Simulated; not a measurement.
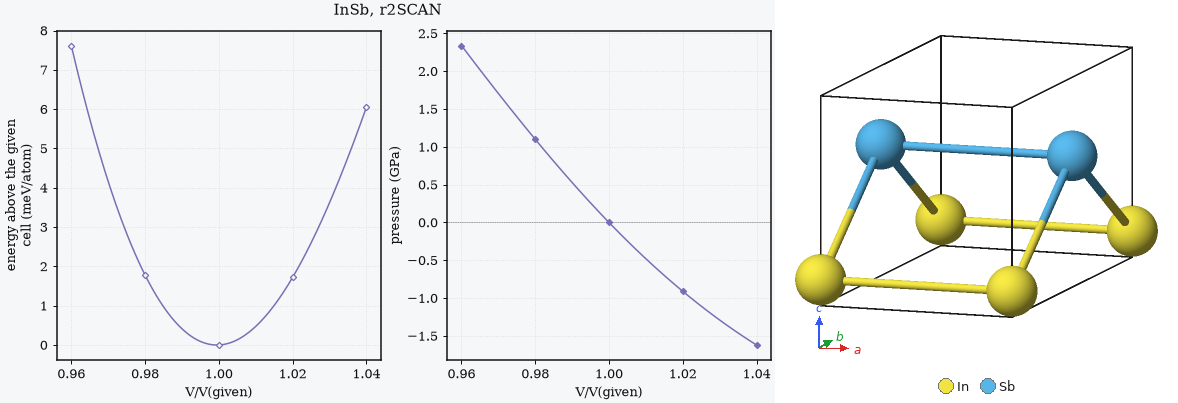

The plot gives the computed energy above the given cell and pressure against V/V(given) for InSb, space group Pmm2 (No. 25). The conventional cell is drawn beside the plot.

Cell as given: a = 3.070 Å, b = 5.555 Å, c = 3.229 Å, α = 90.00°, β = 90.00°, γ = 90.00°; 2 atoms.

Calculation: plane-wave density functional theory, PAW datasets, Gaussian smearing 0.05 eV: equation of state, the given zero-pressure cell scaled in volume with shape and atoms relaxed (as far as symmetry leaves them free). Level: r2SCAN, no spin polarisation. The state reached is without moments.

exact exchange fraction 0; fraction rule fixed; exchange screening 0 1/Å; wave cutoff 500 eV; k mesh 8×4×8.

V(given) is 27.53 Å³/atom.

Where does the curve of the energy above the given cell have its lowest point?

Answer. The lowest computed point is at V/V(given) 1.00 (0.00 meV/atom).

Read off the course of the pressure.

Answer. It falls from 2.34 GPa at V/V(given) 0.96 to −1.62 GPa at 1.04, and changes sign near 1.00.

Note: no spin-orbit coupling, which matters for these elements.

Time and hardware: 5 of the runs behind this (r2SCAN fixed-volume relaxation; inputs of 2 atoms) took 9.2 to 19 s of wall time each (median 10 s), on 4 threads of Arm Neoverse V1. The hosts were shared with other jobs. The program was a development build.
